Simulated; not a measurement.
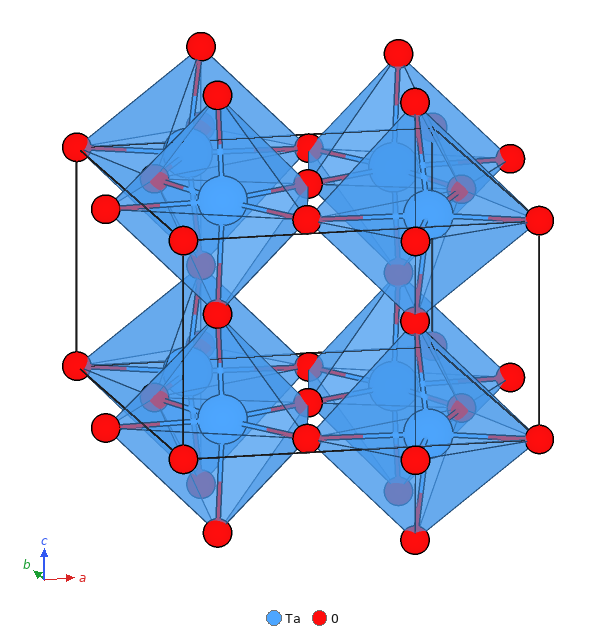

Crystal structure, polyhedral style, seen slightly off an axis. The lines enclose the conventional unit cell; boundary atoms appear with their images. A few atoms beyond the faces are included. Cell: a = 6.196 Å, b = 7.326 Å, c = 3.787 Å, α = 90.00°, β = 90.00°, γ = 90.00°.

Give a description of the structure.

Its composition is Ta2O5. The atoms follow space group Pbam (No. 55); the Bravais lattice is primitive orthorhombic. The cell comprises 2 formula units: 4 Ta, 10 O. The neighbours of Ta are six O at about 1.9 to 2.1 Å. O takes three kinds of site: 4h with two Ta at about 1.9 Å; 2a with two Ta in a linear arrangement at about 1.9 Å; 4g with three Ta at about 2.0 to 2.1 Å. Some metal-metal contacts may not be counted. The bonds build a three-dimensional framework.

The starting point was a structure listed in the Materials Project. Earlier steps of the study, as a rule a relaxation of our own, may have changed the cell and positions, so they can lie some per cent off the listed ones. An electronic-structure calculation with the program was run on it.
